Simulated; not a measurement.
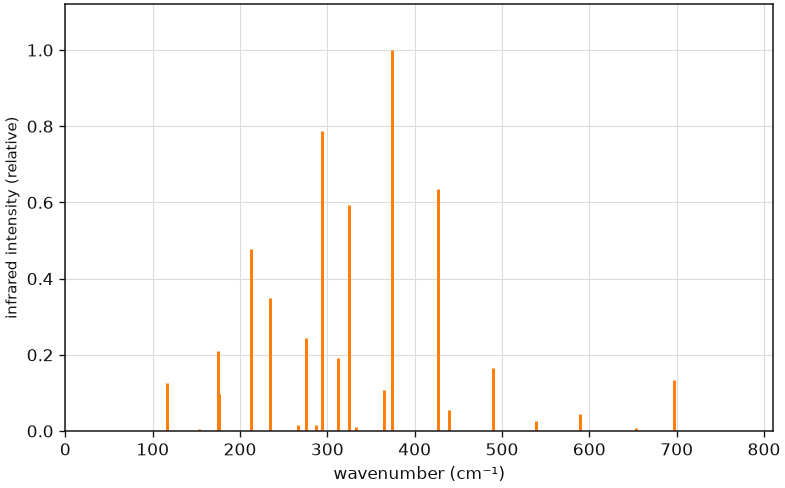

The plot gives the computed infrared spectrum of the zone-centre phonons for ZrO₂, space group Pca2_1 (No. 29). The spectrum is scaled to its strongest line. These are zero-field (TO) frequencies; inactive modes don't show.

Starting cell:
```
CELL_PARAMETERS angstrom
5.32394 0.00000 0.00000
0.00000 5.09815 0.00000
0.00000 0.00000 5.12800
ATOMIC_POSITIONS crystal
Zr 0.96940 0.23424 0.75008
Zr 0.03060 0.76576 0.25008
Zr 0.46940 0.76576 0.75008
Zr 0.53060 0.23424 0.25008
O 0.63555 0.43498 0.89541
O 0.36445 0.56502 0.39541
O 0.13555 0.56502 0.89541
O 0.86445 0.43498 0.39541
O 0.77403 0.96542 0.99850
O 0.22597 0.03458 0.49850
O 0.27403 0.03458 0.99850
O 0.72597 0.96542 0.49850
```

How it was computed, with an electronic-structure code: infrared-active and silent optical phonons at the zone centre of an insulator with atoms at rest in the given cell, intensity summed over the level, zero macroscopic field, imaginary frequencies are negative; PAW. Level: PBE, no spin polarisation.

wave cutoff 420 eV; k mesh 4×6×6; occupations fixed; pressure 0 GPa.

Question: Which are the strongest infrared lines?

Answer: The strongest infrared line is at 374.2 cm⁻¹, followed by 293.5 (79 % of it), 426.2 (63 % of it) and 324.7 (59 % of it).

Caveats: response not fully shown to be converged on the k mesh.

Time and hardware: the PBE phonon run behind this took 22 min of wall time on one thread of Intel Xeon Platinum 8488C (Sapphire Rapids), with a peak memory of 2.2 GiB. The command was `dft run input.yaml --threads 1 --pin off --max-ram 2560MiB --backend cpu --events-out ev --progress --plain --runs-dir out`. The host was shared, and the program was a development build.
